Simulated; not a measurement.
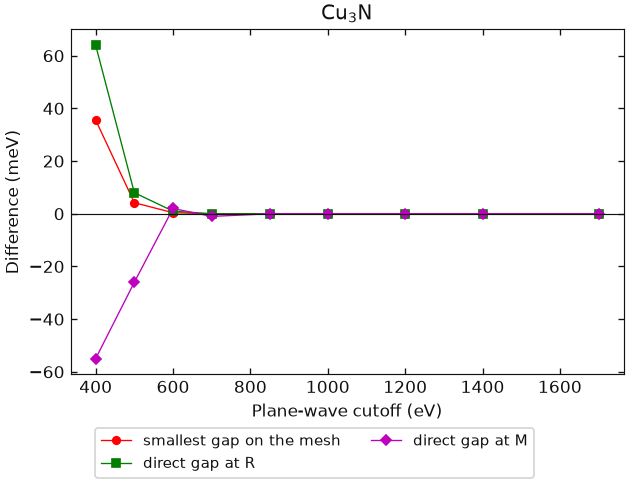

Gaps of Cu3N, space group Pm-3m (No. 221), 4 atoms in the cell (cubic a = 3.807 Å) as the plane-wave cutoff is raised, all else fixed. The plot shows differences from the last run. The cell is at 4 GPa in PBE+U. Method: PBE, Cu d U = 3 eV, built-in PAW earlier set, no spin polarisation, no spin-orbit coupling, 6×6×6 k mesh, Gaussian smearing of 0.05 eV.

**How well are these gaps converged with the plane-wave cutoff?**

The smallest gap on the mesh starts +36 meV from the last run and stays within 10 meV of it from 500 eV on. The direct gap at R starts +64 meV from the last run and stays within 10 meV of it from 500 eV on. The direct gap at M starts −55 meV from the last run and stays within 10 meV of it from 600 eV on.

| plane-wave cutoff | smallest gap on the mesh (eV) | direct gap at R (eV) | direct gap at M (eV) |
| --- | --- | --- | --- |
| 400 eV | 0.672 | 1.328 | 1.328 |
| 500 eV | 0.640 | 1.272 | 1.357 |
| 600 eV | 0.636 | 1.265 | 1.385 |
| 700 eV | 0.636 | 1.264 | 1.382 |
| 850 eV | 0.636 | 1.264 | 1.383 |
| 1000 eV | 0.636 | 1.264 | 1.383 |
| 1200 eV | 0.636 | 1.264 | 1.383 |
| 1400 eV | 0.636 | 1.264 | 1.383 |
| 1700 eV | 0.636 | 1.264 | 1.383 |

Time and hardware: 9 timed runs behind this needed 8.1 to 35 s of wall time each (median 18 s), on 2 threads of Intel Xeon at 2.5 GHz (Skylake/Cascade Lake). Launch command: `dft run input.yaml --threads 2 --pin off --max-ram 5632MiB --backend cpu --events-out ev --progress --plain --runs-dir out`. The hosts were shared, so the times are rough. The program was a development build.
